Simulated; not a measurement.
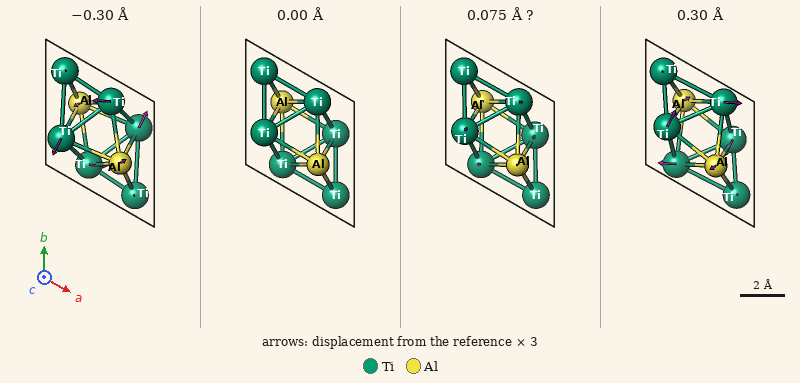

A scan of crystalline Ti$_{3}$Al (P6_3/mmc): a normal mode at the zone centre (one arbitrary combination within a set of 2 degenerate modes) is frozen in with the cell fixed, the amplitude being the largest displacement of an atom. Style: ball-and-stick. Shown: the cell of the calculation, along the c axis. Purple arrows: displacements from the reference.

Theory: DFT PBE, scalar-relativistic, plane waves, PAW. Settings: plane-wave cutoff 420 eV; k-point mesh 12 × 12 × 8; occupations gaussian; smearing width 0.15 eV; no spin polarisation. Energies (free energies at the smearing named) are counted from the relaxed crystal.

```tsv
largest displacement (Å)	energy change (meV/cell)
−0.300	701
−0.225	394
−0.150	174
0.000	0
0.075	?
0.150	174
0.225	395
0.300	710
```

### Fill in the missing row.

A straight line between the two neighbours gives 87 meV/cell. A cubic through the four nearest rows (−0.150, 0.000, 0.150, 0.225) gives, with Lagrange weights, (−0.0500)(174) + (0.5000)(0) + (0.7500)(174) + (−0.2000)(395) = 43 meV/cell. The calculation gives 43 meV/cell, so the cubic is right to the digits shown and the straight line 44 meV/cell too high, as the curve bends upwards here.

The whole profile:

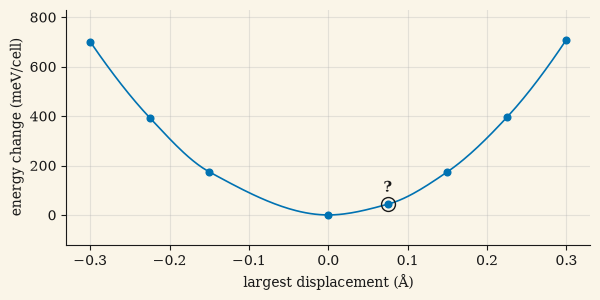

Wall times, where recorded: PBE single point (8 runs, 8 atoms), 23 s to 1.9 min each; PBE phonon run, 8.1 min. They ran on 2 threads of Intel Xeon at 2.7 GHz. Launch command: `dft run input.yaml --threads 2 --pin off --max-ram 5120MiB --backend cpu --events-out ev --progress --plain --runs-dir out`. This isn't a like-for-like benchmark. The hosts were shared with other jobs. The program was a development build.
